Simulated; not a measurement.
## Geometry relaxation of Ti₁₆H₂N (part 1 of 4)

System: Ti₁₆H₂N (slab, 19 atoms in the cell).
Method: DFT PBE+D3(BJ), scalar-relativistic, plane waves, PAW, spin-polarised.

The structure derives from an entry of the Crystallography Open Database. The input holds or restrains some coordinates. It belongs to a series of runs on one base structure; here: 1 NH2 a cell, anchor, over a hollow Ti-Ti-Ti site.

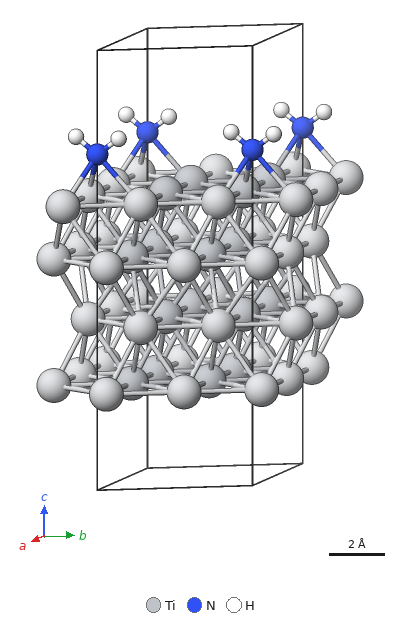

Fig. 1: The structure as given in the input (ball-and-stick view of the cell of the calculation, with the vacuum cut short, seen slightly off an axis; neighbours outside the cell are drawn fainter). An atom can appear more than once, as a periodic image.

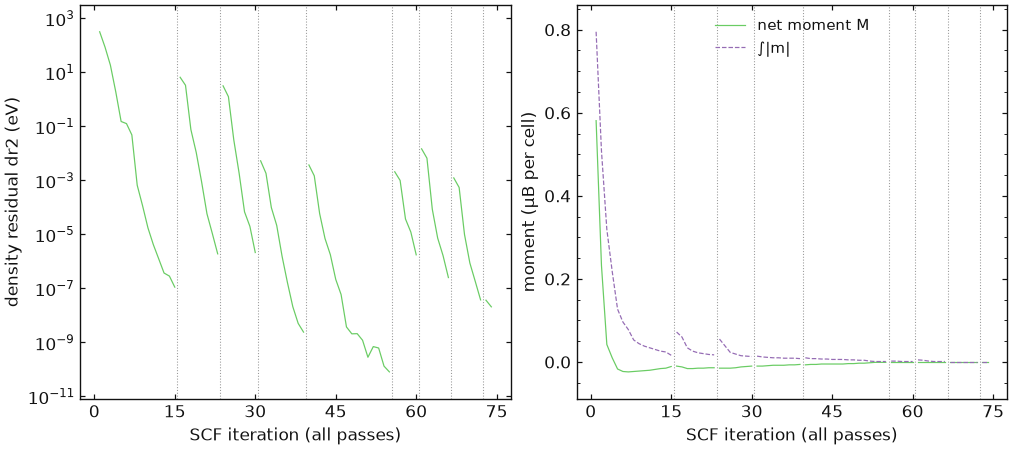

Fig. 2: Convergence of the self-consistent field: density residual dr2 and magnetic moment against the SCF iteration. The dotted lines part the SCF passes of the relaxation: geometry steps, rejected trials and re-solves on a re-selected basis. The 9 passes take 2 to 16 iterations each, 74 in all. The net moment goes from 0.6 to 0.0 μB per cell, and ∫|m| falls to zero.

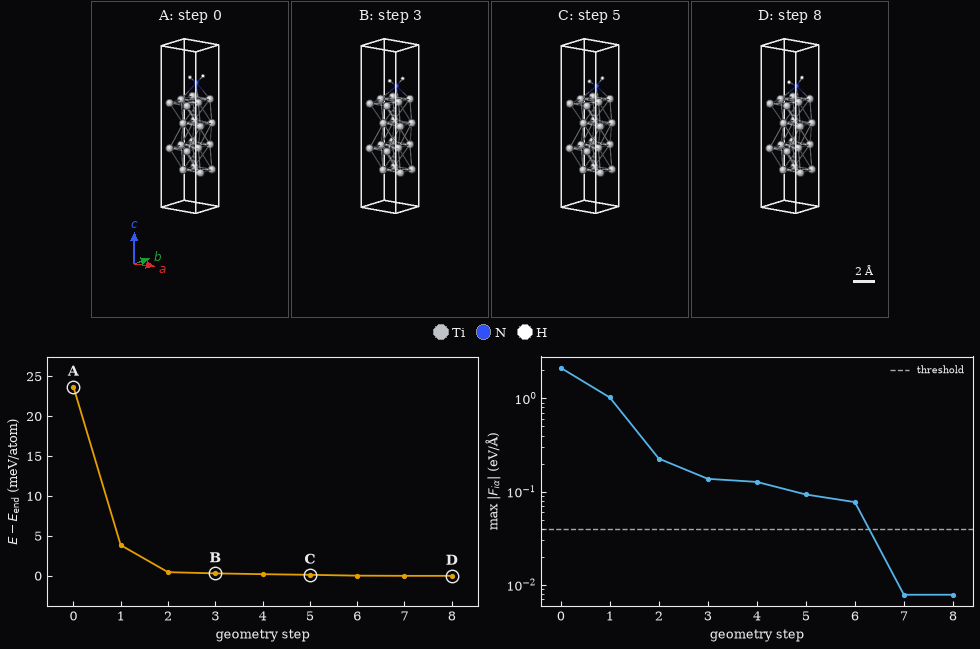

Fig. 3: Frames of the restrained relaxation (ball-and-stick view of the cell of the calculation, with the vacuum cut short (origin shifted), seen slightly off an axis) above the curves, on which the letters mark them (the first geometry is step 0 here and step 1 in the log).

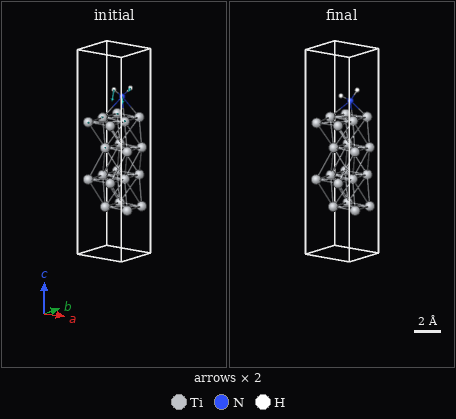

Fig. 4: Before (left) and after (right) the restrained relaxation, at one scale (ball-and-stick view of the cell of the calculation, with the vacuum cut short (origin shifted), seen slightly off an axis). The teal arrows give the displacements, magnified 2 times. The atom that moves furthest is H19 (0.49 Å). By element the largest moves are H 0.49 Å, N 0.33 Å, Ti 0.08 Å. The cell doesn't change. Distances before and after: Ti13–N17 2.424 → 2.147 Å, Ti14–N17 2.424 → 2.216 Å, Ti14–Ti16 2.886 → 3.001 Å, Ti12–Ti15 2.740 → 2.678 Å. Among the angles that change: Ti16–N17–H19 99.7° → 85.5°, Ti14–N17–H19 99.0° → 85.3°, Ti14–N17–Ti16 73.1° → 85.2°. After 8 geometry steps the energy has fallen by 23.7 meV per atom. The largest force component left free by the constraints goes from 2.1 to 0.0079 eV/Å. (Atoms are counted from 1 in the order of the input.)

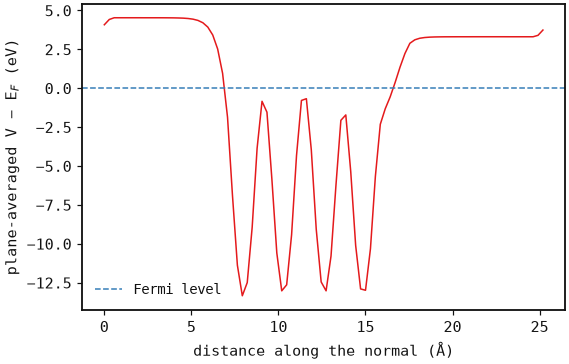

Fig. 5: Plane average of the electrostatic potential energy of an electron across the cell, from the Fermi level. The vacuum level lies 3.31 eV above the Fermi level on the upper side and 4.53 eV on the lower.

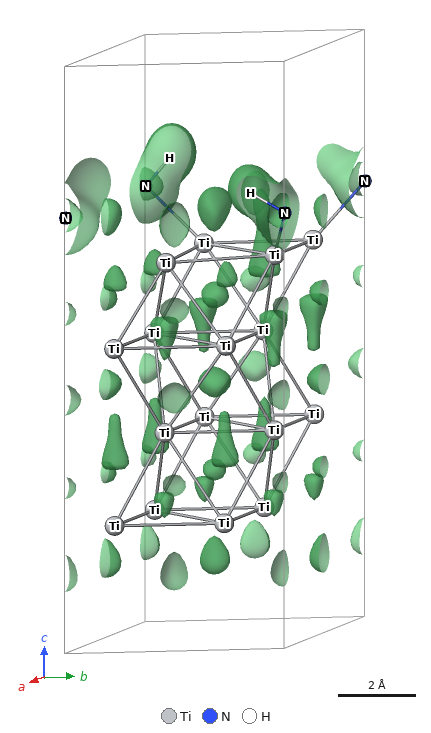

Fig. 6: Isosurface of the electron localisation function at 0.65 (green), seen slightly off an axis. Only the valence region is drawn (cores and ρ < 0.01 e/Å³ removed). Sticks mark near contacts. Values along some short contacts: N–H (1.03 Å): the ELF climbs to about 1 towards the hydrogen, as it does in any bond to H; a covalent bond by its length. Ti–N (2.15 Å): the ELF is about 0.15 at the midpoint (a polar contact without a shared pair, in a metal). In a PAW calculation such maps are meaningful between the atoms, not at the nuclei.

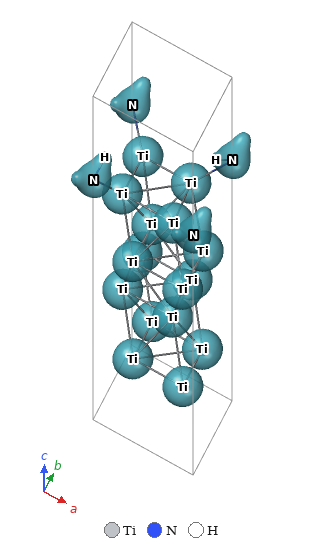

Fig. 7: Isosurface of the valence charge density (pseudo) at 1 e/Å³ (cyan), seen at an oblique angle. Sticks mark near contacts. At this value the density breaks into separate islands; it holds about 70 % of the electrons treated as valence (semicore included). It is pinched off along the Ti–N (2.15 Å), Ti–Ti (2.68 Å) and Ti–N (2.22 Å) contacts. On the grid the lowest density along these lines, outside the cores, is 2.1 e/Å³ (N–H, 1.03 Å), 0.45 e/Å³ (Ti–N, 2.15 Å), 0.24 e/Å³ (Ti–Ti, 2.68 Å) and 0.42 e/Å³ (Ti–N, 2.22 Å).

These pictures come from the run below.

### Input
```yaml
crystal:
  lattice:
    - [5.7729299511, 0.0, 0.0]
    - [-2.8864649755, 4.9995039919, 0.0]
    - [0.0, 0.0, 25.4749747967]
  atoms:
    - { symbol: Ti, position: [0.3333333333, 0.1666666667, 0.3140336767] }
    - { symbol: Ti, position: [0.3333333333, 0.6666666667, 0.3140336767] }
    - { symbol: Ti, position: [0.8333333333, 0.1666666667, 0.3140336767] }
    - { symbol: Ti, position: [0.8333333333, 0.6666666667, 0.3140336767] }
    - { symbol: Ti, position: [0.1666666667, 0.3333333333, 0.4038096697] }
    - { symbol: Ti, position: [0.1666666667, 0.8333333333, 0.4038096697] }
    - { symbol: Ti, position: [0.6666666667, 0.3333333333, 0.4038096697] }
    - { symbol: Ti, position: [0.6666666667, 0.8333333333, 0.4038096697] }
    - { symbol: Ti, position: [0.3333333333, 0.1666666667, 0.4969352585] }
    - { symbol: Ti, position: [0.3333333333, 0.6666666667, 0.4969352585] }
    - { symbol: Ti, position: [0.8333333333, 0.1666666667, 0.4969352585] }
    - { symbol: Ti, position: [0.8333333333, 0.6666666667, 0.4969352585] }
    - { symbol: Ti, position: [0.1666666667, 0.3333333333, 0.5823076605] }
    - { symbol: Ti, position: [0.1666666667, 0.8333333333, 0.5823076605] }
    - { symbol: Ti, position: [0.6666666667, 0.3333333333, 0.5823076605] }
    - { symbol: Ti, position: [0.6666666667, 0.8333333333, 0.5823076605] }
    - { symbol: "N", position: [0.0, 0.0, 0.6513950694], spin: 1.0 }
    - { symbol: H, position: [0.0798031377, 0.162926531, 0.6754913179] }
    - { symbol: H, position: [-0.0798031377, -0.162926531, 0.6754913179] }
basis:
  ecutwfc: 420
kpoints:
  mp_grid: { grid: [4, 4, 1] }
hamiltonian:
  xc: pbe
  dispersion: d3bj
scf:
  occupations: { method: gaussian, width: 0.1 }
output:
  forces: true
  eigenvalues: true
  populations: true
  write_density: true
  write_potential: true
  elf: true
  volumetric_format: npy
magnetization:
  spin_polarized: true
relax:
  adjacent_minimum: "off"
  f_tol: 0.04
  max_steps: 100
  constraints: [{ sites: [0, 1, 2, 3, 4, 5, 6, 7] }]
efield:
  axis: 3
  dipole_correction: true
  ramp_width: 0.04
```

Command:
```bash
dft run input.yaml --threads 8 --pin off --max-ram 20480MiB --backend cpu --events-out ev --progress --plain --runs-dir out
```

### Log
```
Engine: dft, x86_64-unknown-linux-gnu
Pseudopotentials: kind: paw
Pseudopotential: Ti, paw, valence charge 12, recommended cutoff 420 eV (normal), Ti.paw
Pseudopotential: N, paw, valence charge 5, recommended cutoff 420 eV (normal), N.paw
Pseudopotential: H, paw, valence charge 1, recommended cutoff 420 eV (normal), H.paw
Functional definition: PBE
  parameter kappa = 0.804
  parameter beta = 0.06672455060314922
  exchange = pbe_x(kappa = kappa, mu = beta*pi^2/3)
  correlation = pbe_c(beta = beta)
Crystal: 19 atoms, lattice volume = 735.253 Å³
Basis set: ecut = 420 eV, 14473 PW (Γ), exchange–correlation on 80×80×360 points (8 copies of the dense FFT grid, shifted against one another)
Bands: 120, of which v1, the nominal top of the filled ones, is band 100 counted from 1 (99 counted from 0)
Symmetry: 1 space group operations
k-points: 10 of 16 (time reversal used)
Non-local potential: Ti, projectors of the file, l = 0: 3, l = 1: 2, l = 2: 3, l = 3: 1
Non-local potential: N, projectors of the file, l = 0: 2, l = 1: 2, l = 2: 1
Non-local potential: H, projectors of the file, l = 0: 2, l = 1: 1
PAW form: soft (Blöchl's): semilocal exchange-correlation on the pseudo side does not see the compensation charge
PAW one-centre angular grid: Ti, 590 points (default); XC on 64 Gauss nodes
PAW one-centre angular grid: N, 110 points (default); XC on 64 Gauss nodes
PAW one-centre angular grid: H, 110 points (default); XC on 64 Gauss nodes
Initial density: superposition of atomic densities (neutral atoms: chi_scale 0, normalization atom)
Starting moments: Σ|m| = 1 μB on 1 of 19 sites
Initial wavefunctions: pseudopotential atomic-orbital guess
Functional: x = pbe(κ = 0.804, μ = 0.2195149727645171), c = pbe(β = 0.06672455060314922)
SCF iter   1: F=—  HF=-40420.664752 eV  |F-HF|=—  |Δ(HF+E_count)|=         —  Δρ=3.16e-2 (↑2.98e-2 ↓3.16e-2)  dr2=3.19e2  dr2_m=1.65e-1  M=0.581 μB ∫|m|=0.795 μB  β_m=0.71  ethr=3.10e-3  p=0.000 e·Å  D=1.77e-6 V/Å  ΔV_dip=-0.00 eV  dr2_dipole=1.23e0  V_vac-E_F(+/−)=8.21/8.21 eV  ⟨swp⟩=8.8  Hψ=11718  notcnv=0
Mixer restart at iter 1: flushing history
efield: sawtooth ramp at fractional position 0.9748 (placed from the atoms, in the widest stretch of the axis that holds none; the zero of the levels goes with the place), width 0.0400; the density the first Hamiltonian is built on has a dipole p = 0.000 e·Å; the dipole correction subtracts the counter field D = 1.77e-6 V/Å, which shifts the + side's vacuum level by -0.00 eV against the − side's; the planar-averaged density in the ramp window peaks in size at 5.6e-6 e/Å³
preconditioner: auto → LDOS  [metal: Δε(μ)=0.035 eV  Ē_g=2.870 eV  σ=0.100 eV  W_gap=0.19  n_scr=124 (ndim 8)  ℏωp=11.4 eV  f_vac=0.531  D(μ)=25.58/eV (n_scr^D=188)]
spin=Collinear: LDOS preconditioning applied to the charge; magnetization (m = ρ↑ − ρ↓) channel mixes plain (no charge-response kernel on spin).
SCF iter   2: F=—  HF=-40413.967029 eV  |F-HF|=—  |Δ(HF+E_count)|=    6.70e0  Δρ=1.71e-2 (↑1.71e-2 ↓1.65e-2)  dr2=8.62e1  dr2_m=1.18e-1  M=0.232 μB ∫|m|=0.508 μB  β_m=0.44  ethr=3.10e-3  p=-0.029 e·Å  D=-7.11e-3 V/Å  ΔV_dip=0.18 eV  dr2_dipole=3.59e-1  V_vac-E_F(+/−)=6.30/6.12 eV  ⟨swp⟩=3.1  Hψ=4774  notcnv=0  defer=123
density mixer auto → msr1: a metal under ldos (density of states about μ 3.16 of a free-electron gas's, 124 screened modes)
SCF iter   3: F=—  HF=-40413.075385 eV  |F-HF|=—  |Δ(HF+E_count)|=   8.92e-1  Δρ=1.02e-2 (↑1.02e-2 ↓7.05e-3)  dr2=1.85e1  dr2_m=5.50e-2  M=0.042 μB ∫|m|=0.319 μB  β_m=0.54  ethr=3.10e-3  p=-0.014 e·Å  D=-3.52e-3 V/Å  ΔV_dip=0.09 eV  dr2_dipole=1.05e1  V_vac-E_F(+/−)=4.17/4.08 eV  ⟨swp⟩=5.0  Hψ=5641  notcnv=0  defer=116
SCF iter   4: F=—  HF=-40412.766486 eV  |F-HF|=—  |Δ(HF+E_count)|=   3.09e-1  Δρ=3.79e-3 (↑3.79e-3 ↓3.42e-3)  dr2=1.91e0  dr2_m=3.31e-2  M=0.010 μB ∫|m|=0.218 μB  β_m=0.64  ethr=3.10e-3  p=0.105 e·Å  D=2.58e-2 V/Å  ΔV_dip=-0.66 eV  dr2_dipole=9.07e-1  V_vac-E_F(+/−)=4.01/4.66 eV  ⟨swp⟩=2.4  Hψ=3715  notcnv=0  defer=112
SCF iter   5: F=—  HF=-40412.847881 eV  |F-HF|=—  |Δ(HF+E_count)|=   8.14e-2  Δρ=2.06e-3 (↑2.06e-3 ↓1.13e-3)  dr2=1.52e-1  dr2_m=5.83e-3  M=-0.017 μB ∫|m|=0.127 μB  β_m=0.60  ethr=9.58e-4  p=0.190 e·Å  D=4.69e-2 V/Å  ΔV_dip=-1.19 eV  dr2_dipole=2.04e-2  V_vac-E_F(+/−)=3.47/4.67 eV  ⟨swp⟩=2.5  Hψ=3799  notcnv=0  defer=115
SCF iter   6: F=—  HF=-40412.857865 eV  |F-HF|=—  |Δ(HF+E_count)|=         —  Δρ=1.06e-3 (↑7.25e-4 ↓1.06e-3)  dr2=1.27e-1  dr2_m=2.28e-3  M=-0.023 μB ∫|m|=0.096 μB  β_m=0.60  ethr=7.62e-5  p=0.198 e·Å  D=4.87e-2 V/Å  ΔV_dip=-1.24 eV  dr2_dipole=5.99e-2  V_vac-E_F(+/−)=3.41/4.65 eV  ⟨swp⟩=2.4  Hψ=3198  notcnv=0  defer=115
SCF iter   7: F=—  HF=-40412.859991 eV  |F-HF|=—  |Δ(HF+E_count)|=   2.13e-3  Δρ=6.88e-4 (↑4.05e-4 ↓6.88e-4)  dr2=4.84e-2  dr2_m=8.32e-4  M=-0.024 μB ∫|m|=0.078 μB  β_m=0.70  ethr=6.41e-5  p=0.196 e·Å  D=4.81e-2 V/Å  ΔV_dip=-1.23 eV  dr2_dipole=2.29e-2  V_vac-E_F(+/−)=3.39/4.61 eV  ⟨swp⟩=1.7  Hψ=2804  notcnv=0  defer=97
SCF iter   8: F=—  HF=-40412.861528 eV  |F-HF|=—  |Δ(HF+E_count)|=   1.54e-3  Δρ=1.21e-4 (↑9.63e-5 ↓1.21e-4)  dr2=6.61e-4  dr2_m=3.63e-5  M=-0.023 μB ∫|m|=0.053 μB  β_m=0.74  ethr=2.43e-5  p=0.192 e·Å  D=4.72e-2 V/Å  ΔV_dip=-1.20 eV  dr2_dipole=2.59e-4  V_vac-E_F(+/−)=3.35/4.56 eV  ⟨swp⟩=2.0  Hψ=2901  notcnv=0  defer=97
SCF iter   9: F=—  HF=-40412.861684 eV  |F-HF|=—  |Δ(HF+E_count)|=   1.56e-4  Δρ=5.68e-5 (↑4.24e-5 ↓5.68e-5)  dr2=1.15e-4  dr2_m=8.13e-6  M=-0.022 μB ∫|m|=0.044 μB  β_m=0.76  ethr=3.32e-7  p=0.191 e·Å  D=4.71e-2 V/Å  ΔV_dip=-1.20 eV  dr2_dipole=4.07e-5  V_vac-E_F(+/−)=3.35/4.55 eV  ⟨swp⟩=3.1  Hψ=3340  notcnv=0  defer=97
SCF iter  10: F=—  HF=-40412.861706 eV  |F-HF|=—  |Δ(HF+E_count)|=   2.21e-5  Δρ=2.39e-5 (↑2.39e-5 ↓2.15e-5)  dr2=1.75e-5  dr2_m=1.40e-6  M=-0.021 μB ∫|m|=0.038 μB  β_m=0.74  ethr=5.79e-8  p=0.191 e·Å  D=4.70e-2 V/Å  ΔV_dip=-1.20 eV  dr2_dipole=1.03e-6  V_vac-E_F(+/−)=3.36/4.55 eV  ⟨swp⟩=2.3  Hψ=3188  notcnv=0  defer=97
SCF iter  11: F=—  HF=-40412.861710 eV  |F-HF|=—  |Δ(HF+E_count)|=   3.12e-6  Δρ=1.49e-5 (↑1.30e-5 ↓1.49e-5)  dr2=4.22e-6  dr2_m=9.04e-7  M=-0.020 μB ∫|m|=0.034 μB  β_m=0.80  ethr=8.81e-9  p=0.191 e·Å  D=4.70e-2 V/Å  ΔV_dip=-1.20 eV  dr2_dipole=7.63e-9  V_vac-E_F(+/−)=3.36/4.55 eV  ⟨swp⟩=2.8  Hψ=3699  notcnv=0  defer=97
SCF iter  12: F=—  HF=-40412.861712 eV  |F-HF|=—  |Δ(HF+E_count)|=   2.18e-6  Δρ=1.03e-5 (↑8.79e-6 ↓1.03e-5)  dr2=1.26e-6  dr2_m=5.08e-7  M=-0.018 μB ∫|m|=0.030 μB  β_m=0.90  ethr=2.12e-9  p=0.191 e·Å  D=4.69e-2 V/Å  ΔV_dip=-1.20 eV  dr2_dipole=1.12e-9  V_vac-E_F(+/−)=3.36/4.55 eV  ⟨swp⟩=2.9  Hψ=3538  notcnv=0  defer=97
SCF iter  13: F=—  HF=-40412.861713 eV  |F-HF|=—  |Δ(HF+E_count)|=   1.19e-6  Δρ=7.89e-6 (↑7.89e-6 ↓6.07e-6)  dr2=3.73e-7  dr2_m=2.78e-7  M=-0.016 μB ∫|m|=0.026 μB  β_m=0.95  ethr=6.34e-10  p=0.191 e·Å  D=4.69e-2 V/Å  ΔV_dip=-1.20 eV  dr2_dipole=1.86e-8  V_vac-E_F(+/−)=3.36/4.55 eV  ⟨swp⟩=29.6  Hψ=24089  notcnv=0
SCF iter  14: F=—  HF=-40412.861713 eV  |F-HF|=—  |Δ(HF+E_count)|=   6.10e-7  Δρ=6.50e-6 (↑5.05e-6 ↓6.50e-6)  dr2=2.87e-7  dr2_m=1.91e-7  M=-0.015 μB ∫|m|=0.024 μB  β_m=0.98  ethr=1.88e-10  p=0.191 e·Å  D=4.69e-2 V/Å  ΔV_dip=-1.20 eV  dr2_dipole=5.30e-9  V_vac-E_F(+/−)=3.36/4.55 eV  ⟨swp⟩=13.0  Hψ=15664  notcnv=0
SCF iter  15: F=-40412.861715 eV  HF=-40412.861715 eV  |F-HF|=1.76e-8  |Δ(HF+E_count)|=   1.14e-6  Δρ=3.41e-6 (↑3.41e-6 ↓2.98e-6)  dr2=1.12e-7  dr2_m=5.68e-8  M=-0.011 μB ∫|m|=0.016 μB  ethr=1.44e-10  p=0.191 e·Å  D=4.69e-2 V/Å  ΔV_dip=-1.20 eV  dr2_dipole=2.40e-10  V_vac-E_F(+/−)=3.36/4.55 eV  ⟨swp⟩=15.8  Hψ=20359  notcnv=0
WARN: the starting moments were not kept: the SCF closed with an absolute magnetisation of 1.6e-2 μB, where they sum to 1 μB in size (1 site). That is at most 0.1 of that sum. Measured as dr2_m measures the in/out step, that magnetisation stands 9.0e-6 eV from none, at or under the dr2_threshold of 4.0e-5 eV: it is no larger than a step whose dr2_m would equal this threshold. The system may hold no moment; this SCF shows only that its start led to no more than that. To try another start: raise the starting moments (crystal.atoms[].spin, magnetization.per_species, magnetization.initial_magnetization, or on a non-collinear deck that types none of these the spinor_matrix: blocks that start its atoms; where the total moment is fixed, keep their sum and leave initial_magnetization as it is; typed ones take the place of any that the run laid by itself, positive ones on a crystal's lanthanoids without a Hubbard term where scf.initial_density.shell_occupations: [] is typed) or, if the notice of its spin-set hold's release reads "site moments contracting" or "site moments show no strong build", lengthen the hold (scf.mixing.spin_hold: { on: { confirm: 4 } }). Each may lead to a state that holds a moment. A second SCF, from the converged charge density, with the starting moments and any scf.initial_density.shell_occupations laid on it anew, would have followed, and was not run: the deck does not ask for one (magnetization.retry_lost_moments is false, the default). To let it run, set magnetization.retry_lost_moments: true and run the deck again, where that key's refused combinations let it; where memory then withholds it, that run's warning says so.
SCF 1 converged in 15 iterations: F = -40412.861715 eV  dr2 = 1.12e-7
  greatest PAW one-centre occupation: 0.999 electrons in one spin orbital (limit 2), on the Ti atom at site 9 (counted from 0), in its partial waves of l = 0
```

Run time: the PBE+D3(BJ) relaxation behind this (19 atoms in its input) needed 10 min of wall time on 8 threads of Intel Xeon at 2.5 GHz (Skylake/Cascade Lake), with a peak memory of 3.9 GiB. The host was shared with other jobs. The program was a development build.
